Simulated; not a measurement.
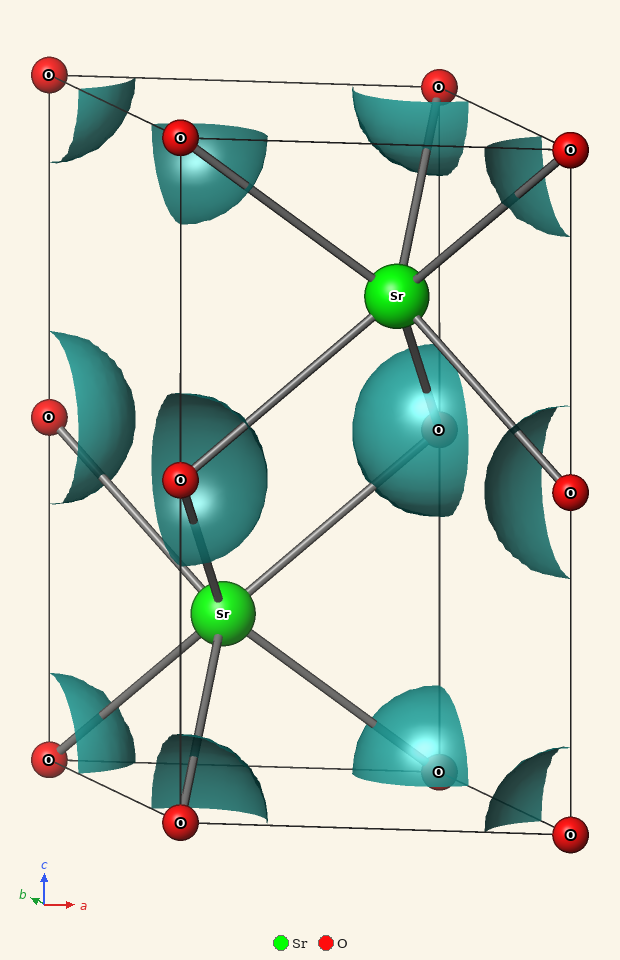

Figure 1: SrO. Density of the Kohn–Sham states from −2.7 to 0.0 eV about the valence-band maximum (the whole upper valence band), scaled to one electron a cell: teal surface at 0.05 1/Å³, in the conventional cell seen slightly off an axis.

Space group P6_3/mmc. The cell comes from a database of computed structures, not from a measurement.

Theory: DFT r2SCAN, scalar-relativistic, plane waves, PAW.

The plotted fields are those of the smooth pseudo-waves, so they aren't physical inside the PAW spheres.

> Describe these states.

Projected on a minimal set of atomic orbitals (Löwdin), they are O 2p (95 %). In space (atomic cells sized by Bader volumes) the density divides as O about 85 % and Sr about 15 %. It nearly vanishes midway along the shortest Sr–Sr contact. The group holds 12 electrons when full, in the cell of the calculation (4 atoms). Little of the density lies between the atoms' surroundings.

The run took 10 s on 1 thread of Arm Neoverse V1 (shared host), peak memory 0.49 GiB.
